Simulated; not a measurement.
Here is a crystal structure:

```yaml
crystal:
  lattice:
    - [5.44779, 0.00000, 0.00000]
    - [0.00000, 3.14528, 0.00000]
    - [0.00000, 0.00000, 5.09689]
  atoms:
    - { symbol: Al, position: [0.00000, 0.00000, 0.99926] }
    - { symbol: Ga, position: [0.16667, 0.50000, 0.49717] }
    - { symbol: N, position: [0.18502, 0.50000, 0.11180] }
    - { symbol: N, position: [0.00000, 0.00000, 0.62816] }
    - { symbol: Al, position: [0.50000, 0.50000, 0.99926] }
    - { symbol: Ga, position: [0.66667, 0.00000, 0.49717] }
    - { symbol: N, position: [0.68502, 0.00000, 0.11180] }
    - { symbol: N, position: [0.50000, 0.50000, 0.62816] }
```

> Work out the structure from the coordinates.

The formula is AlGaN2. The lattice is base-centred monoclinic and the space group Cm (No. 8). Cell content 2 Al, 2 Ga, 4 N; Z = 2. Each Al is bonded to four N in a distorted tetrahedral arrangement at 1.81 to 1.95 Å. Ga is coordinated by four N in a tetrahedral arrangement at 1.93 to 1.97 Å. N takes two kinds of site: 2a with three Al and one Ga in a distorted tetrahedral arrangement (1.81 to 1.95 Å to Al, 1.97 Å to Ga); 2a with three Ga and one Al in a tetrahedral arrangement (1.93 Å to Ga, 1.89 Å to Al). The bonds build a three-dimensional framework.

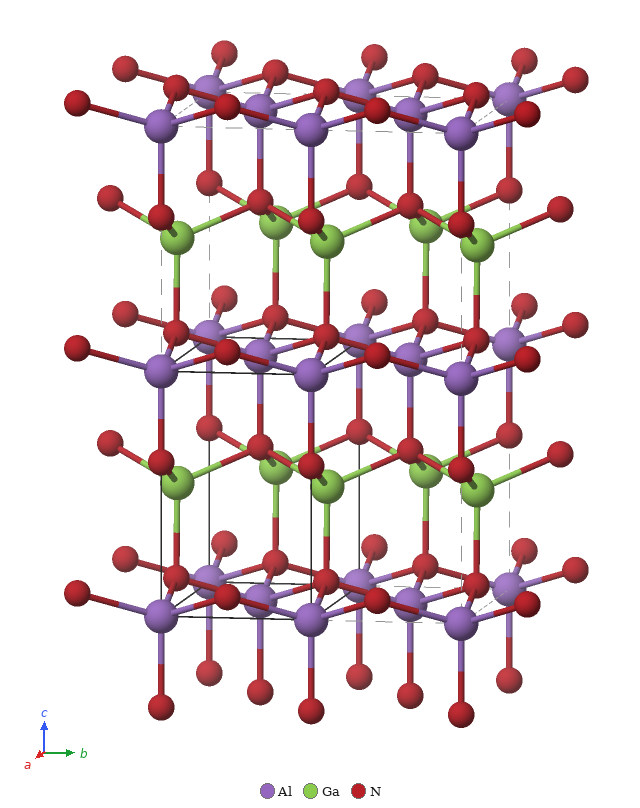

Crystal structure, ball-and-stick style, seen slightly off an axis. A block of 1×2×2 cells is shown, with one conventional unit cell in solid outline. A few atoms beyond the faces are included. Colours: aluminium purple, gallium green, nitrogen red.

It goes back to a structure listed in the Materials Project. The cell was then strained or its atoms displaced on purpose. The program was used for an electronic-structure calculation on it.

At this level of theory the run's own cell isn't at rest (stretched, at -4 GPa and force components up to 1.7 eV/Å), so its distances can differ from those at equilibrium, the more so the softer the solid.

The LDA single point behind this (4 atoms in its input) needed 5.1 s on 2 threads of virtual AMD Turin (Zen 5), with a peak memory of 0.52 GiB. Command: `dft run input.yaml --threads 2 --pin off --max-ram 5120MiB --backend cpu --events-out ev --progress --plain --runs-dir out`. The host was shared with other jobs. The program was a development build.
